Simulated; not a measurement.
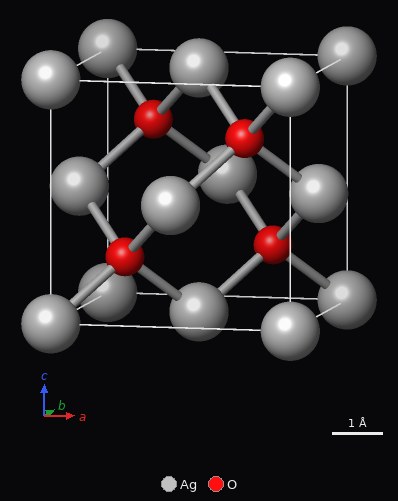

Lattice vibrations of crystalline AgO, space group F-43m (No. 216), at the zone centre. A ball-and-stick model of the conventional cell (4 times the calculation's cell), seen slightly off an axis. Lengths and directions refer to the drawn axes.

These are results of DFT PBEsol, scalar-relativistic, plane waves, PAW, not measurements.

Input
```yaml
crystal:
  lattice:
    - [0.0, 2.4780493028, 2.4780493028]
    - [2.4780493028, 0.0, 2.4780493028]
    - [2.4780493028, 2.4780493028, 0.0]
  atoms:
    - { symbol: Ag, position: [0.0, 0.0, 0.0] }
    - { symbol: O, position: [0.75, 0.75, 0.75] }
basis:
  ecutwfc: 420
kpoints:
  mp_grid: { grid: [14, 14, 14] }
hamiltonian:
  xc: pbesol
scf:
  occupations: { method: fermi_dirac, width: 0.15 }
output:
  eigenvalues: true
phonons:
  method: dfpt
  eigenvectors: true
```

Launched with:
```bash
dft run input.yaml --threads 1 --pin off --max-ram 3072MiB --backend cpu --events-out ev --progress --plain --runs-dir out
```

The frequencies depend somewhat on the k-mesh and the smearing.

Which optical modes does it have, at what frequencies, and is it stable there?

The calculation's cell holds 2 atoms, so there are 3 optical modes, in 1 level. The optical modes span T₂. No level is unstable.

| level | symmetry | frequency (cm⁻¹) | activity |
| --- | --- | --- | --- |
| 1 | T₂ | 233 | infrared- and Raman-active |

In this calculation the crystal has no gap, so free carriers would screen its infrared response.

The displacement patterns (one member of each degenerate set):

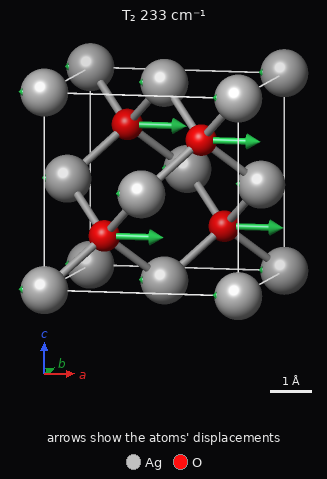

Timing: a run of the PBEsol phonon calculation behind this took 41 s on one thread of Arm Neoverse V1, with a peak memory of 0.58 GiB. The host was shared, so the time is rough. The program was a development build.
